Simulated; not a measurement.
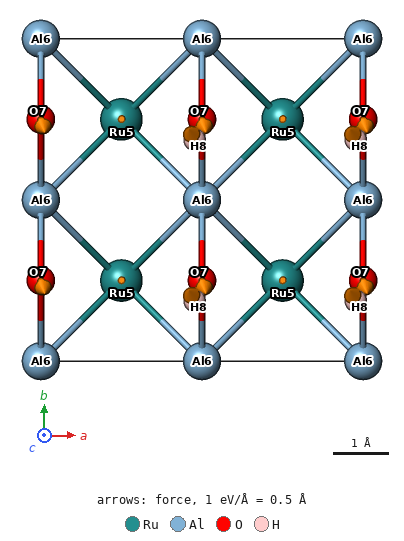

Starting geometry of a slab of composition Al$_{3}$HRu$_{3}$O (cut from the Pm-3m phase) with the computed forces as orange arrows. A ball-and-stick model of the 2 × 2 repeat of the cell, outlined in the plane, without the vacuum, seen along the c axis.

Case: OH put at a bridge Al-Al site. The slab is the (1 0 0) face of AlRu with OH on it. 3 atoms are held fixed.

The calculation used DFT PBEsol, scalar-relativistic, plane waves, PAW. Settings: plane-wave cutoff 420 eV; k-point mesh 10 × 10 × 1; occupations gaussian; smearing width 0.1 eV; no spin polarisation; dipole correction; atoms relaxed in a fixed cell; force threshold 0.03 eV/Å; at most 70 steps.

Is this structure relaxed? If not, where do the atoms go?

It isn't relaxed: the largest force vector, on a Ru atom, is 2.48 eV/Å. The final displacements follow the starting forces only in part (cosine between the two patterns 0.32). After 7 geometry steps the energy has fallen by 0.770 eV per cell of the calculation. Largest force component left free by the constraints: 2.5 eV/Å at the start, 0.012 eV/Å at the end. The H atom moves most: 0.81 Å within the plane. By element the largest moves are H 0.81 Å, O 0.39 Å, Al 0.22 Å, Ru 0.06 Å. The cell doesn't change. Near-neighbour distances that change, for instance: Al–Ru 2.451 → 2.607 Å, Al–O 1.875 → 1.982 Å, Al–Ru 2.603 → 2.560 Å, H–O 0.967 → 0.986 Å. Bond angles that change, for instance: Al–O–H 149.6° → 111.1°, Ru–Al–Ru 118.4° → 107.8°, Al–Ru–Al 118.4° → 107.8°.

Limits of the set-up: the periodic images lie only 3.0 Å apart, so the values are limited by the cell's size.

Timing: the PBEsol relaxation behind this (8 atoms in its input) took 3.4 min of wall time on 2 threads of Arm Neoverse V2, with a peak memory of 0.69 GiB. Command: `dft run input.yaml --threads 2 --pin off --max-ram 5120MiB --backend cpu --events-out ev --progress --plain --runs-dir out`. The host was shared with other jobs. The program was a development build.
